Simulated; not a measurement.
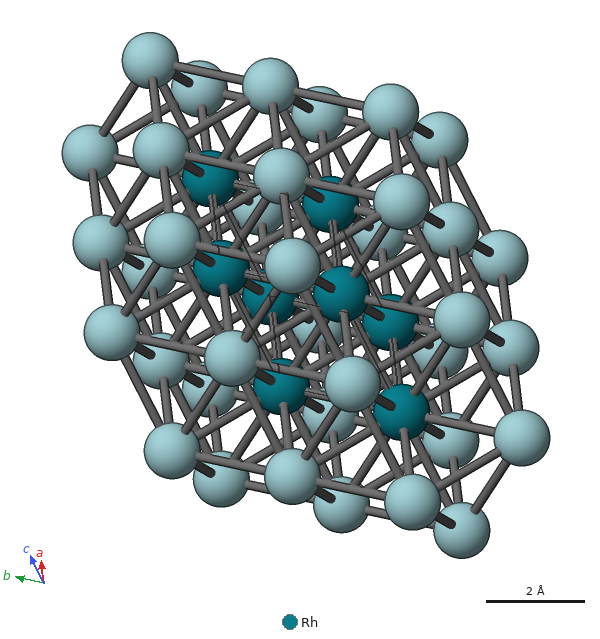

Crystal structure, ball-and-stick style, seen from a general direction. The simulation cell is outlined; an atom on or near a face, edge or corner is repeated at each equivalent position. The bonded neighbours beyond the faces are included, in fainter colours.

The calculation's input:
```yaml
crystal:
  lattice:
    - [0.0, 1.9585965, 1.9585965]
    - [1.9585965, 0.0, 1.9585965]
    - [1.9585965, 1.9585965, 0.0]
  atoms:
    - { symbol: Rh, position: [0.0, 0.0, 0.0] }
basis:
  ecutwfc: 500
kpoints:
  mp_grid: { grid: [22, 22, 22] }
hamiltonian:
  xc: r2scan
scf:
  occupations: { method: gaussian, width: 0.15 }
output:
  forces: true
  stress: true
  eigenvalues: true
```
Run as:
```sh
dft run input.yaml --threads 1 --pin off --max-ram 2560MiB --backend cpu --events-out ev --progress --plain --runs-dir out
```

Theory: DFT r2SCAN, scalar-relativistic, plane waves, PAW. Numerical settings: plane waves up to 500 eV, the zone sampled with 22×22×22 points, Gaussian smearing of 0.15 eV, no spin polarisation.

How large a gap does the method give, if there is one?

A metal: bands cross the Fermi level.

State the hydrostatic pressure.

The computed pressure is -20.2 GPa (stretched: it would shrink).

Origin of the cell: a structure as deposited in the Crystallography Open Database. The cell was then strained or its atoms displaced on purpose. The program was used for an electronic-structure calculation on it.

At this level of theory the run's own cell isn't at rest (stretched, at -20 GPa), so its distances can differ from those at equilibrium, the more so the softer the solid.

Cost: the r2SCAN single point behind this needed 7.8 s on one thread of Intel Xeon at 2.7 GHz, with a peak memory of 0.43 GiB. The host was shared with other jobs. The program was a development build.
